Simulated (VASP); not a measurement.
System SnS₂ (space group P-3m1, No. 164); source of the atomic positions: the end point of a relaxation with VASP Kohn-Sham DFT of a periodic cell, BLYP with D3, VASP PAW PBE potentials, hard in VASP 6.6.1.

```cif
data_structure
_symmetry_space_group_name_H-M 'P 1'
_symmetry_Int_Tables_number 1
_cell_length_a 3.7634
_cell_length_b 3.7634
_cell_length_c 5.8864
_cell_angle_alpha 90.000
_cell_angle_beta 90.000
_cell_angle_gamma 120.000
_cell_volume 72.20
loop_
_atom_site_label
_atom_site_type_symbol
_atom_site_fract_x
_atom_site_fract_y
_atom_site_fract_z
_atom_site_occupancy
Sn1 Sn 0.00000 0.00000 0.00000 1
S1 S 0.66667 0.33333 0.74828 1
S2 S 0.33333 0.66667 0.25172 1
```

Bonds are taken as S–Sn below 3 Å; no other contact counts. The graph is simplified in the usual way: terminal and isolated atoms are pruned, two-connected atoms become edges.

Derive the underlying net.

The result is a binodal (3,6)-connected, two-periodic (layers) net: S is a 3-connected node; Sn is a 6-connected node, in the ratio 2:1. It is the kgd net, known from the layers of CdI2 (1T type). The layers lie parallel to (001).

| node | links | point symbol | coordination sequence |
| --- | --- | --- | --- |
| S | 3 | 4³ | 3 12 9 24 15 |
| Sn | 6 | 4⁶·6⁶·8³ | 6 6 18 12 30 |

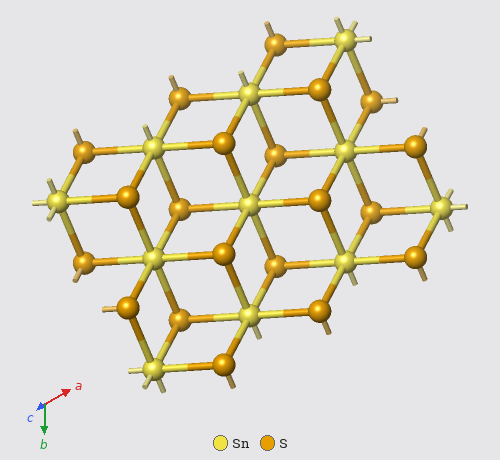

Nodes are coloured by topological kind. One layer is drawn. Edges to nodes outside the piece are drawn as stubs.

Time and hardware: the BLYP+D3 cell relaxation behind this (3 atoms in its input) needed 14 min (wall time) on one MPI rank of Intel Xeon Platinum 8488C (Sapphire Rapids). The host was shared, so the time is rough.
